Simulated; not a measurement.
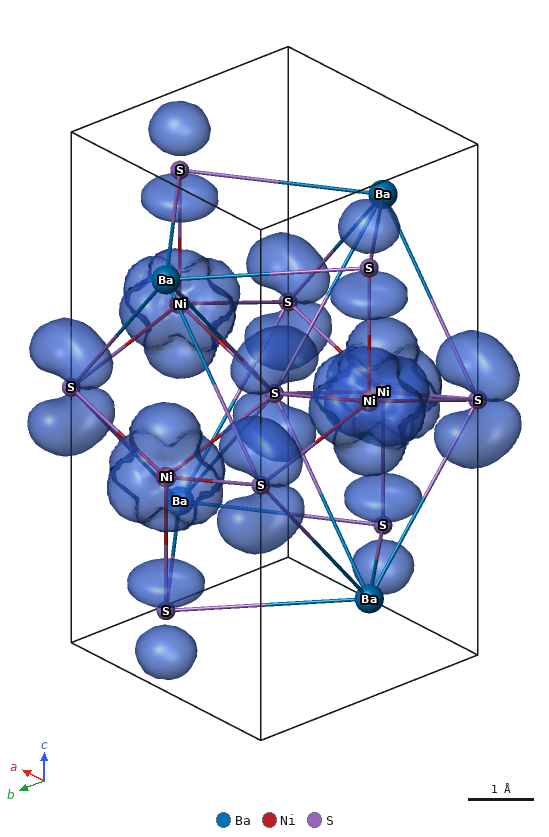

BaNiS₂. Isosurfaces of the magnetisation density (up minus down) at +0.03 (blue) and −0.03 e/Å³ (red), seen at an oblique angle. Sticks mark near contacts.

Space group P4/nmm; the SCF solution may not be the lowest one; the program warned that another magnetic order may lie lower; spin-polarised.

Computed with an electronic-structure code, DFT r2SCAN, scalar-relativistic, plane waves, PAW.

Describe the spin distribution.

The largest spin moments sit on Ni: +1.1 μB (×2) in one cell of 8 atoms, with smaller moments on other sites: S (up to +0.10 μB): parallel moments (a ferromagnetic arrangement) in this solution. The cell of the calculation (8 atoms) carries 2.7 μB of net spin moment. Only one sign reaches the isovalue.

Timing: the r2SCAN cell relaxation behind this (8 atoms in its input) needed 11 min of wall time on 2 threads of virtual AMD Turin (Zen 5), with a peak memory of 1.4 GiB. The host was shared, and the program was a development build.
